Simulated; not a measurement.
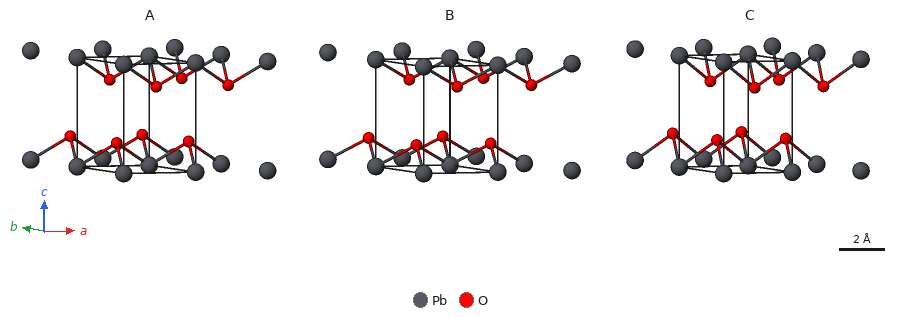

3 geometries from one relaxation of a crystal of PbO₂ (a generated structure, set up in P-3m1) (coarse preliminary run), in shuffled order. Style: ball-and-stick. Shown: the cell of the calculation, repeated 2 × 2 × 1 with one cell outlined, from a free direction.

Case: Se → O, Sn → Pb on all its sites, cell and atoms relaxed.

Level of theory: DFT PBEsol, scalar-relativistic, plane waves, PAW. Settings: plane-wave cutoff 420 eV; k-point mesh 6 × 6 × 4; occupations gaussian; smearing width 0.1 eV; no spin polarisation; cell and atoms relaxed; force threshold 0.05 eV/Å; at most 60 steps.

**Put them in the order of the run, from the start to the converged end.**

C, A, B. They are steps 0, 1, 7, at +227 meV per atom, +41.4 meV per atom relative to the last. The largest moves relative to the cell, 0.19 Å, are those of O atoms. Pb stays in place. The drawn cell changes as follows: a = b 3.121 → 3.371 Å (+8.0 %), c 5.032 → 4.827 Å (−4.1 %); the volume changes by +11.9 %. Among the contacts that change: O–Pb 2.221 → 2.213 Å. Bond angles that change, for instance: Pb–O–Pb 89.3° → 99.2°, O–Pb–O 90.7° → 80.8°, O–Pb–O 89.3° → 99.2°. The space group stays P-3m1 (No. 164). Over 5 accepted moves (7 points after the start) the energy falls by 227 meV per atom. The largest force component goes from 1.5 to 0.0055 eV/Å. The pressure goes from 7.53 to −0.03 GPa. At 2 points the geometry stayed and the basis and grid were re-selected for the new cell (energy shift of 14.4 meV per atom at most each time).

Limits of the set-up: layers or molecules are held without a dispersion correction, so any spacing between them is unreliable.

Cost: the PBEsol cell relaxation behind this (3 atoms in its input) needed 30 s of wall time on one thread of Intel Xeon at 2.5 GHz (Skylake/Cascade Lake), with a peak memory of 0.34 GiB. Launch command: `dft run input.yaml --threads 1 --pin off --max-ram 2560MiB --backend cpu --events-out ev --progress --plain --runs-dir out`. The host was shared with other jobs. The program was a development build.
